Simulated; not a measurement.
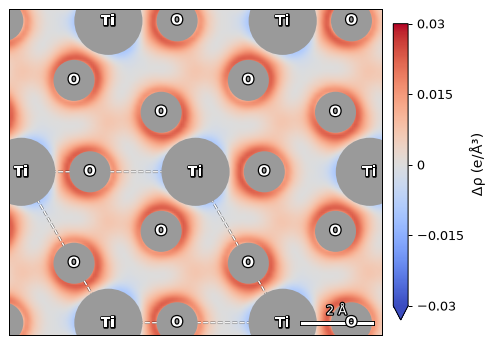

TiO: difference of two self-consistent densities at the same geometry, ρ(HSE06+U) − ρ(PBE+U), on the (001) plane of the conventional cell. Grey discs cover the cores, where the PAW densities can't be compared. Cores are masked to 1.0 Å (Ti) and 0.6 Å (O).

Space group P-62m. Effective Hubbard U: 4.0 eV on Ti d. The cell comes from a database of computed structures, not from a measurement.

Both runs: unnamed code, scalar-relativistic, plane waves and PAW, same cutoff, k-points and PAW files (made with PBE).

```cif
data_structure
_symmetry_space_group_name_H-M 'P 1'
_symmetry_Int_Tables_number 1
_cell_length_a 4.9891
_cell_length_b 4.9891
_cell_length_c 2.8733
_cell_angle_alpha 90.000
_cell_angle_beta 90.000
_cell_angle_gamma 120.000
_cell_volume 61.94
loop_
_atom_site_label
_atom_site_type_symbol
_atom_site_fract_x
_atom_site_fract_y
_atom_site_fract_z
_atom_site_occupancy
Ti1 Ti 0.66667 0.33333 0.50000 1
Ti2 Ti 0.33333 0.66667 0.50000 1
Ti3 Ti 0.00000 0.00000 0.00000 1
O1 O 0.60556 0.60556 0.00000 1
O2 O 0.39444 0.00000 0.00000 1
O3 O 0.00000 0.39444 0.00000 1
```

What differs between the two levels of theory?

Answer. Against PBE+U, and outside the masked cores, the largest gain lies at the edge of the masked core of O, and the largest loss lies at the edge of the masked core of Ti.
- Bader charges are Ti +1.20 to +1.50 and O −1.40 e with PBE+U and Ti +1.29 to +1.58 and O −1.48 e with HSE06+U.
- At this volume the pressure is 9 GPa with PBE+U and roughly 4 GPa with HSE06+U.

Of two timed runs behind this (inputs of 6 atoms), the shorter took 51 s of wall time and the longer 4.5 min, on 2 threads of Intel Xeon Platinum 8259CL (Skylake/Cascade Lake). Launch command: `dft run input.yaml --threads 2 --pin off --max-ram 4096MiB --backend cpu --events-out ev --progress --plain --runs-dir out`. The hosts were shared, and the program was a development build.
